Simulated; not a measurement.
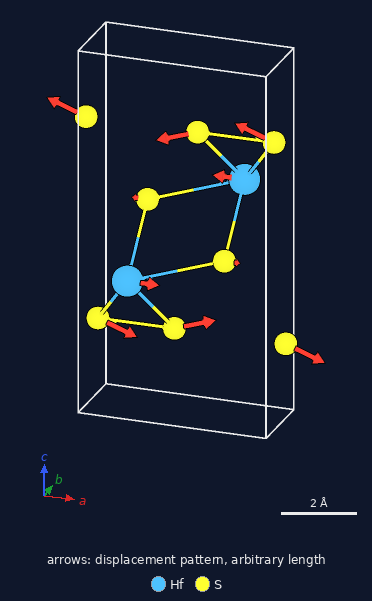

The lowest optical mode of a crystal of HfS$_{3}$, space group P2₁/m (No. 11), at the zone centre. The red arrows are the displacements of the atoms (eigenvector over the root of the mass), of arbitrary overall length and sign. The picture is a ball-and-stick view of the cell of the calculation, seen slightly off an axis.

Level of theory: DFT PBE, scalar-relativistic, plane waves, PAW. (plane-wave cutoff 420 eV; k-point mesh 6 × 8 × 4; occupations fixed; no spin polarisation)

Frequencies are those without the non-analytic (LO–TO) term.

### Is the structure stable against all modes at this point?

Yes: this softest mode has a real frequency, and so have all others here. That speaks for this wave vector alone: the rest of the zone isn't judged here. This is the A_g mode at 63 cm⁻¹, the lowest optical level, Raman-active by symmetry. Atoms of one kind move against one another, with no net shift of any sublattice; it mainly bends the Hf–S, S–S bonds; the kinetic energy is shared as S 51 %, Hf 49 %.

Cost: the PBE phonon run behind this took 41 min on one thread of AMD EPYC 9R45 (Zen 5), with a peak memory of 2.1 GiB. The command was `dft run input.yaml --threads 1 --pin off --max-ram 2560MiB --backend cpu --events-out ev --progress --plain --runs-dir out`. The host was shared, so the time is rough. The program was a development build.
